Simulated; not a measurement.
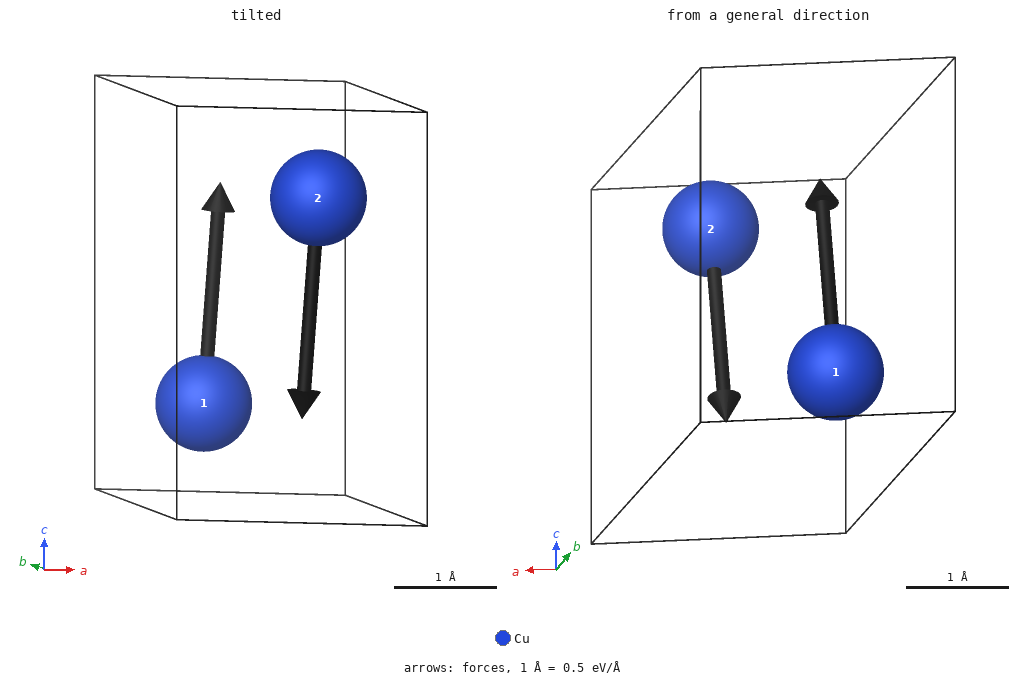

Spheres-only representation of a periodic structure, projected slightly off an axis and from a general direction. The edges of the simulation cell are marked. The arrows are the computed forces on the atoms.

System: Cu. All computed values are from DFT PBEsol, scalar-relativistic, plane waves, PAW. Settings: plane waves up to 420 eV, k-point mesh 18×18×8, Gaussian smearing of 0.15 eV, no spin polarisation.

> Would an optimiser stop at this geometry?

No. The atoms still feel forces of up to about 0.88 eV/Å, far above a usual threshold of 0.01 to 0.03 eV/Å.

> Which atom has the biggest force on it?

Cu1 and Cu2, about 0.88 eV/Å.

Provenance: a structure listed in the Materials Project. The cell was then strained or its atoms displaced on purpose. It was the input of a calculation with the program.

Time and hardware: the PBEsol single point behind this (2 atoms in its input) took 21 s of wall time on one thread of AMD EPYC 7R43 (Zen 3), with a peak memory of 0.83 GiB. The host was shared, and the program was a development build.
